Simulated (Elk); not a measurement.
**Single-point calculation, with input and output: AgBr**

AgBr (Fm-3m, 2 atoms in the cell), computed with DFT, PBE, all-electron APW+lo, core hole, Dirac cores, scalar-relativistic bands, no spin polarisation (Elk 11.2.3 (patched build)).

The structure derives from an entry of the Crystallography Open Database. It belongs to a series of runs on one base structure; here: hole of 0.5 electron in 3d5/2 of atom 1 (Ag).

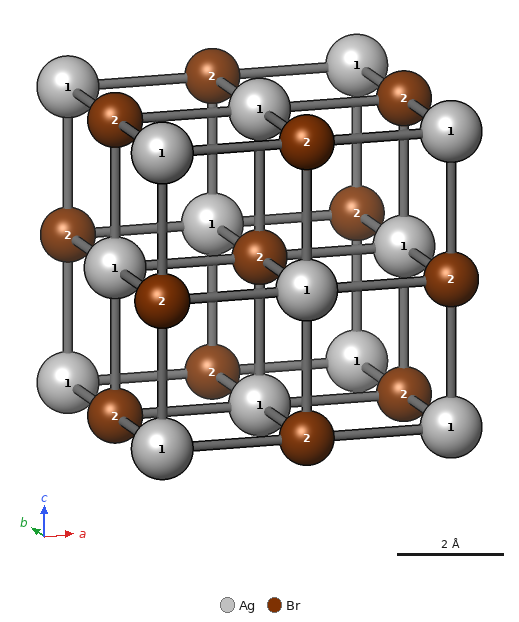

*The structure as given in the input (ball-and-stick view of the cell 4 times as large as that of the calculation, set on its symmetry axes, seen slightly off an axis; atoms are numbered from 1 in the order of the input). An atom can appear more than once, as a periodic image.*

Near neighbours in the periodic cell (some may lie outside the picture): Ag has 6 Br at 2.87 Å; Br has 6 Ag at 2.87 Å.

Input file (elk.in)
```
tasks
  0

xctype
  20

rgkmax
  7.0

gmaxvr
  12.0

lmaxapw
  8

lmaxo
  6

lmaxi
  3

nrmtscf
  1.5

nempty
  5

epspot
  1e-06

epsengy
  1e-05

maxscl
  120

lradstp
  4

swidth
  0.001

sppath
  './'

avec
  0.00000000000 5.42379743659 5.42379743659
  5.42379743659 0.00000000000 5.42379743659
  5.42379743659 5.42379743659 0.00000000000

atoms
  2
  'Ag_h1.in'
  1
  0.000000000000 0.000000000000 0.000000000000   0.000 0.000 0.000
  'Br.in'
  1
  0.500000000000 0.500000000000 0.500000000000   0.000 0.000 0.000

ngridk
  6 6 6
```

Run on 1 thread of Arm Neoverse V1, 24 GiB of memory available, shared host.

Launch command:
```bash
OMP_NUM_THREADS=1 elk
```

Standard output
```
┌─────────────────────────────────┐
│ Elk code version 11.2.3 started │
└─────────────────────────────────┘

Info(readinput): the functional depends on the density's gradient
 twice the muffin-tin radial points are taken where nrmtscf is not given

┌──────────────────┐
│ Current task : 0 │
└──────────────────┘

┌──────────────────┐
│ Elk code stopped │
└──────────────────┘
```

INFO.OUT (set-up, first and last loops)
```
┌─────────────────────────┐
│ Elk code version 11.2.3 │
└─────────────────────────┘

All units are atomic (Hartree, Bohr, etc.)

┌─────────────────────────────────────────────────┐
│ Ground-state run starting from atomic densities │
└─────────────────────────────────────────────────┘

Lattice vectors :
   0.000000000       5.423797437       5.423797437
   5.423797437       0.000000000       5.423797437
   5.423797437       5.423797437       0.000000000

Reciprocal lattice vectors :
 -0.5792238170      0.5792238170      0.5792238170
  0.5792238170     -0.5792238170      0.5792238170
  0.5792238170      0.5792238170     -0.5792238170

Unit cell volume      :    319.1099752
Brillouin zone volume :   0.7773188955

Muffin-tin inner radius fraction :   0.1000000000E-01

Nuclei treated as point charges

Species : 1 (Ag_h1)
 parameters loaded from : Ag_h1.in
 name : silver
 nuclear charge    :   -47.00000000
 electronic charge :    47.00000000
 atomic mass :    196631.6998
 muffin-tin radius :    2.670000000
 number of radial points in muffin-tin :    897
 inner part over the whole radius :   0.9829783967E-02
 number on inner part of muffin-tin    :    645
 approximate nuclear radius :   0.8648227117E-04
 number of mesh points to nuclear radius :    333
 atomic positions (lattice), magnetic fields (Cartesian) :
  1 :   0.00000000  0.00000000  0.00000000    0.00000000  0.00000000  0.00000000

Species : 2 (Br)
 parameters loaded from : Br.in
 name : bromine
 nuclear charge    :   -35.00000000
 electronic charge :    35.00000000
 atomic mass :    145656.0816
 muffin-tin radius :    2.470000000
 number of radial points in muffin-tin :    749
 inner part over the whole radius :   0.9270836657E-02
 number on inner part of muffin-tin    :    533
 approximate nuclear radius :   0.7858070945E-04
 number of mesh points to nuclear radius :    271
 atomic positions (lattice), magnetic fields (Cartesian) :
  1 :   0.50000000  0.50000000  0.50000000    0.00000000  0.00000000  0.00000000

Total number of atoms per unit cell :    2
Total muffin-tin volume :    142.8519292
 ratio of muffin-tin to unit cell volume :   0.4476573606

Spin treatment :
 spin-unpolarised

Number of Bravais lattice symmetries :   48
Number of crystal symmetries         :   48
Crystal has inversion symmetry
Real symmetric eigensolver will be used

k-point grid :      6     6     6
k-point offset :    0.000000000       0.000000000       0.000000000
k-point set is reduced with full crystal symmetry group
Total number of k-points :       16

Muffin-tin radius times maximum |G+k| :    7.000000000
 using average radius
Maximum |G+k| for APW functions       :    2.723735409
Maximum (1/2)|G+k|²                   :    3.709367288
Maximum |G| for potential and density :    12.00000000
Constant for pseudocharge density :    8
 order of it for each species :   15  15
 order of it for pair densities of each species (exact exchange by exxq0 0: 15) :   10   9
Radial integration step length :    4

G-vector grid sizes :     30    30    30
Number of G-vectors :     9377

Maximum angular momentum used for
 APW functions            :    8
 outer part of muffin-tin :    6
 inner part of muffin-tin :    3

Total nuclear charge    :   -82.00000000
Total core charge       :    45.50000000
Total valence charge    :    36.50000000
Total excess charge     :    0.000000000
Total electronic charge :    82.00000000

Effective Wigner radius, rₛ :   0.9757666550

Number of empty states         :     10
Total number of valence states :     29
Total number of core states    :     46

Third-order local-orbitals added for an l without core states : T
Total number of local-orbitals :     38

Exchange-correlation functional :     20     0     0
 Perdew-Burke-Ernzerhof, Phys. Rev. Lett. 77, 3865 (1996)
 gradient requirement :    1
 generalised gradient approximation (GGA)

Smearing type :    3
 Fermi-Dirac
Smearing width :   0.1000000000E-02
Effective electronic temperature (K) :    315.7750248

Mixing type :    3
 Broyden mixing, J. Phys. A: Math. Gen. 17, L317 (1984)

Kohn-Sham potential initialised from atomic data

┌──────────────────────────────┐
│ Self-consistent loop started │
└──────────────────────────────┘

┌─────────────────┐
│ Loop number : 1 │
└─────────────────┘

Energies :
 Fermi                       :     0.92071054503982E-01
 sum of occupied eigenvalues :     -4720.0904428347
 electron kinetic            :      8228.8700094327
 core electron kinetic       :      7786.0699416930
 Coulomb                     :     -15905.579333055
 Coulomb potential           :     -12627.682568481
 nuclear-nuclear             :     -890.96420824257
 electron-nuclear            :     -17422.630037210
 Hartree                     :      2408.0149123971
 Madelung                    :     -9591.7380488148
 xc potential                :     -321.27788378616
 exchange                    :     -236.82396828770
 correlation                 :     -4.2294395249051
 electron entropic           :    -0.77017633110519E-04
 total energy                :     -7917.7628084530

Charges :
 core                        :    45.50000000
 valence                     :    36.50000000
 interstitial                :    2.532405328
 muffin-tins (core leakage)
  species : 1 (Ag_h1)
   atom 1                    :    45.76087165     ( -0.1141157725E-05)
  species : 2 (Br)
   atom 1                    :    33.70672302     (  0.1274812043E-04)
 total in muffin-tins        :    79.46759467
 total calculated charge     :    81.99976369
 total charge                :    82.00000000
 error                       :   0.2363126377E-03

┌─────────────────┐
│ Loop number : 2 │
└─────────────────┘

Energies :
 Fermi                       :     0.93066434364810E-01
 sum of occupied eigenvalues :     -4720.0245420618
 electron kinetic            :      8228.6884350347
 core electron kinetic       :      7785.9382604918
 Coulomb                     :     -15905.603393002
 Coulomb potential           :     -12627.651514855
 nuclear-nuclear             :     -890.96420824257
 electron-nuclear            :     -17422.707462800
 Hartree                     :      2408.0682780405
 Madelung                    :     -9591.7776355746
 xc potential                :     -321.06146224201
 exchange                    :     -236.82591485158
 correlation                 :     -4.2294621507992
 electron entropic           :    -0.77017583067431E-04
 total energy                :     -7917.9704119871

Charges :
 core                        :    45.50000000
 valence                     :    36.50000000
 interstitial                :    2.531698431
 muffin-tins (core leakage)
  species : 1 (Ag_h1)
   atom 1                    :    45.76228516     ( -0.1141159505E-05)
  species : 2 (Br)
   atom 1                    :    33.70601641     (  0.1274879544E-04)
 total in muffin-tins        :    79.46830157
 total calculated charge     :    81.99976338
 total charge                :    82.00000000
 error                       :   0.2366199726E-03

RMS change in Kohn-Sham potential (target) :   0.1213333391     (  0.1000000000E-05)
Absolute change in total energy (target)   :   0.2076035341     (  0.1000000000E-04)

[... loops left out ...]

┌──────────────────┐
│ Loop number : 16 │
└──────────────────┘

Energies :
 Fermi                       :     0.21202381640174
 sum of occupied eigenvalues :     -4710.4796731186
 electron kinetic            :      8229.7499468078
 core electron kinetic       :      7785.6101255543
 Coulomb                     :     -15905.988098935
 Coulomb potential           :     -12625.949204609
 nuclear-nuclear             :     -890.96420824257
 electron-nuclear            :     -17425.043767429
 Hartree                     :      2410.0198767374
 Madelung                    :     -9593.0134966299
 xc potential                :     -314.28041531712
 exchange                    :     -236.89330229635
 correlation                 :     -4.2298282092640
 electron entropic           :    -0.77017631456098E-04
 total energy                :     -7917.3613596500

Charges :
 core                        :    45.50000000
 valence                     :    36.50000000
 interstitial                :    2.481052598
 muffin-tins (core leakage)
  species : 1 (Ag_h1)
   atom 1                    :    45.83703634     ( -0.1141161661E-05)
  species : 2 (Br)
   atom 1                    :    33.68191107     (  0.1276931561E-04)
 total in muffin-tins        :    79.51894740
 total calculated charge     :    81.99972227
 total charge                :    82.00000000
 error                       :   0.2777310166E-03

RMS change in Kohn-Sham potential (target) :   0.1048003349E-07 (  0.1000000000E-05)
Absolute change in total energy (target)   :   0.4616905244E-05 (  0.1000000000E-04)

Convergence targets achieved

┌──────────────────┐
│ Loop number : 17 │
└──────────────────┘

Energies :
 Fermi                       :     0.21202381765003
 sum of occupied eigenvalues :     -4710.4796730197
 electron kinetic            :      8229.7499470556
 core electron kinetic       :      7785.6101255721
 Coulomb                     :     -15905.988099051
 Coulomb potential           :     -12625.949204718
 nuclear-nuclear             :     -890.96420824257
 electron-nuclear            :     -17425.043767548
 Hartree                     :      2410.0198767402
 Madelung                    :     -9593.0134966919
 xc potential                :     -314.28041535772
 exchange                    :     -236.89330229595
 correlation                 :     -4.2298282096857
 electron entropic           :    -0.77017631453349E-04
 total energy                :     -7917.3613595183

Charges :
 core                        :    45.50000000
 valence                     :    36.50000000
 interstitial                :    2.481052604
 muffin-tins (core leakage)
  species : 1 (Ag_h1)
   atom 1                    :    45.83703633     ( -0.1141160990E-05)
  species : 2 (Br)
   atom 1                    :    33.68191107     (  0.1276931409E-04)
 total in muffin-tins        :    79.51894740
 total calculated charge     :    81.99972227
 total charge                :    82.00000000
 error                       :   0.2777310520E-03

┌──────────────────────────────┐
│ Self-consistent loop stopped │
└──────────────────────────────┘

Wrote STATE.OUT
```

File LINENGY.OUT
```
Species : 1 (Ag_h1), atom : 1
 APW functions :
  l = 0, energy derivative = 0 :   0.1500000000
  l = 1, energy derivative = 0 :   0.1500000000
  l = 2, energy derivative = 0 :   0.1500000000
  l = 3, energy derivative = 0 :   0.1500000000
  l = 4, energy derivative = 0 :   0.1500000000
  l = 5, energy derivative = 0 :   0.1500000000
  l = 6, energy derivative = 0 :   0.1500000000
  l = 7, energy derivative = 0 :   0.1500000000
  l = 8, energy derivative = 0 :   0.1500000000
 local-orbital functions :
  l.o. = 1, l = 0, energy derivative = 0 :   0.1500000000
  l.o. = 1, l = 0, energy derivative = 1 :   0.1500000000
  l.o. = 2, l = 1, energy derivative = 0 :   0.1500000000
  l.o. = 2, l = 1, energy derivative = 1 :   0.1500000000
  l.o. = 3, l = 2, energy derivative = 0 :   0.1500000000
  l.o. = 3, l = 2, energy derivative = 1 :   0.1500000000
  l.o. = 4, l = 0, energy derivative = 0 :   0.1500000000
  l.o. = 4, l = 0, energy derivative = 0 :   -3.321763656
  l.o. = 5, l = 1, energy derivative = 0 :   0.1500000000
  l.o. = 5, l = 1, energy derivative = 0 :   -1.964276062
  l.o. = 6, l = 2, energy derivative = 0 :   0.1500000000
  l.o. = 6, l = 2, energy derivative = 0 :  -0.3350581045E-01

Species : 2 (Br), atom : 1
 APW functions :
  l = 0, energy derivative = 0 :   0.1500000000
  l = 1, energy derivative = 0 :   0.1500000000
  l = 2, energy derivative = 0 :   0.1500000000
  l = 3, energy derivative = 0 :   0.1500000000
  l = 4, energy derivative = 0 :   0.1500000000
  l = 5, energy derivative = 0 :   0.1500000000
  l = 6, energy derivative = 0 :   0.1500000000
  l = 7, energy derivative = 0 :   0.1500000000
  l = 8, energy derivative = 0 :   0.1500000000
 local-orbital functions :
  l.o. = 1, l = 0, energy derivative = 0 :   0.1500000000
  l.o. = 1, l = 0, energy derivative = 1 :   0.1500000000
  l.o. = 2, l = 1, energy derivative = 0 :   0.1500000000
  l.o. = 2, l = 1, energy derivative = 1 :   0.1500000000
  l.o. = 3, l = 2, energy derivative = 0 :   0.1500000000
  l.o. = 3, l = 2, energy derivative = 1 :   0.1500000000
  l.o. = 4, l = 2, energy derivative = 0 :   0.1500000000
  l.o. = 4, l = 2, energy derivative = 0 :   -2.107601620
  l.o. = 5, l = 0, energy derivative = 0 :   0.1500000000
  l.o. = 5, l = 0, energy derivative = 0 :  -0.3410929389
  l.o. = 6, l = 2, energy derivative = 0 :   0.1500000000
  l.o. = 6, l = 2, energy derivative = 1 :   0.1500000000
  l.o. = 6, l = 2, energy derivative = 2 :   0.1500000000
```

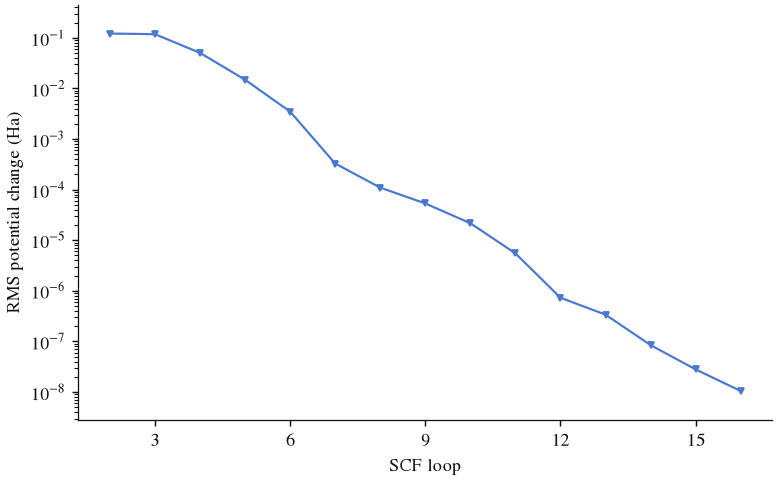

*Convergence of the self-consistent field: RMS potential change against the SCF loop.*

The residual falls at every step.

Key numbers

```csv
quantity,value
outcome,converged
space group (tolerance 0.01 Å),Fm-3m (225)
total energy,−7917.361360 hartree
Fermi energy,0.212024 hartree
wall time,7.3 s
peak memory,0.05 GiB
```
